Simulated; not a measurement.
# NbRh (P4/mmm): equation of state

How stiff is NbRh in PBEsol, and what volume does it want? The cell is scaled to several volumes.

Program: an electronic-structure code. These are calculated values, not measurements. Logs are shortened: lines on timing, memory, paths and dates and some standing lists are left out, and cuts for length are marked.

### Step 1. Starting point

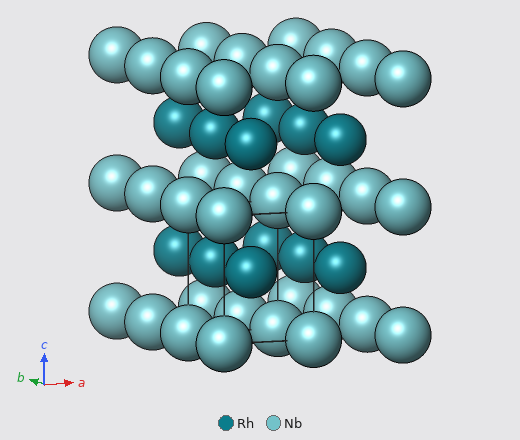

The structure, seen slightly off an axis (rhodium blue, niobium teal).

### Step 2. Equation of state, PBEsol

Potentials or basis: all-electron LAPW, scalar-relativistic.

This step only gathers the single runs of the series.

What came out:

```
Equilibrium volume                        : 15.32 Å³/atom
Bulk modulus at fixed shape and positions : 243 GPa
Pressure derivative of the bulk modulus   : 4.4
```

Energy against volume, from the lowest point:
| volume (Å³/atom) | energy (meV/atom) |
| --- | --- |
| 14.460 | 40.20 |
| 14.767 | 15.78 |
| 15.075 | 2.77 |
| 15.383 | 0.00 |
| 15.690 | 6.41 |
| 15.998 | 21.04 |
| 16.306 | 43.05 |

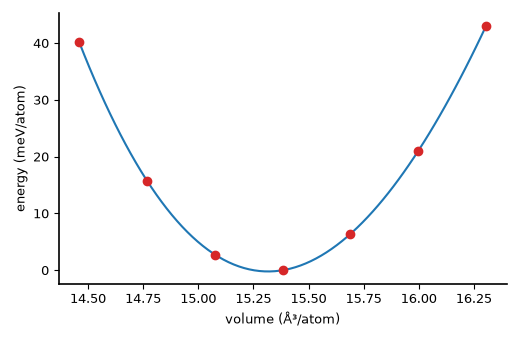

Energy against volume with the fitted curve.

Caveat: the cell was scaled at fixed shape and fractional positions, which overstates the stiffness of a crystal with free parameters, most of all of layers and chains.

The PBEsol equation of state behind this (2 atoms in its input) took 2.7 min of wall time on one thread of Arm Neoverse V2. The host was shared, and the program was a development build.
